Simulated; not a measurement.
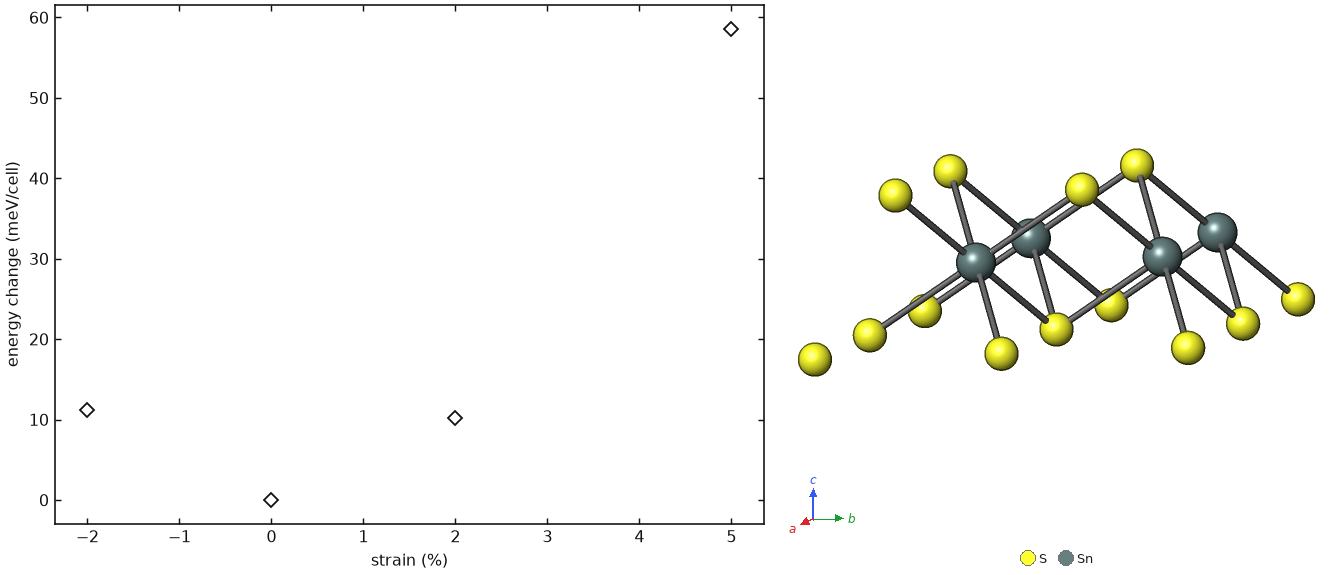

The plot gives the computed energy change against strain for SnS₂ (a slab or sheet, periodic in two directions). The slab (repeated in the plane, vacuum cut away) is drawn beside the plot.

Structure:
```yaml
crystal:
  lattice:
    - [3.66460, 0.00000, 0.00000]
    - [-1.83230, 3.17370, 0.00000]
    - [0.00000, 0.00000, 31.91550]
  atoms:
    - { symbol: S, position: [0.00000, 0.00000, 0.45351] }
    - { symbol: Sn, position: [0.33333, 0.66667, 0.50000] }
    - { symbol: S, position: [0.66667, 0.33333, 0.54652] }
```

How it was computed, with an electronic-structure code: a free-standing sheet under strain in its plane, atoms relaxed at each strain, energy counts from the given unstrained cell, the sheet is isolated along c, plane waves with PAW datasets, Γ-centred k mesh. Level: PBE with D3(BJ), no spin polarisation.

wave cutoff 420 eV; k mesh 9×9×1; occupations Gaussian; smearing width 0.02 eV; boundary isolated; strain kind along x.

Q: Is the given structure stable along this path?

A: Yes: the energy rises on both sides of the starting structure, which is therefore a minimum along this path.

Limits of the calculation: odd k mesh can miss points on the zone edge; structure snapped to symmetry.

Wall-clock times with 3 atoms in the input: PBE+D3(BJ) relaxation (3 runs), 22 to 33 s each on one thread (processor not recorded); PBE+D3(BJ) cell relaxation, 44 s on 2 threads of Arm Neoverse V1. The times give a sense of scale, and aren't a controlled comparison. Some hosts were shared, and the program was a development build.
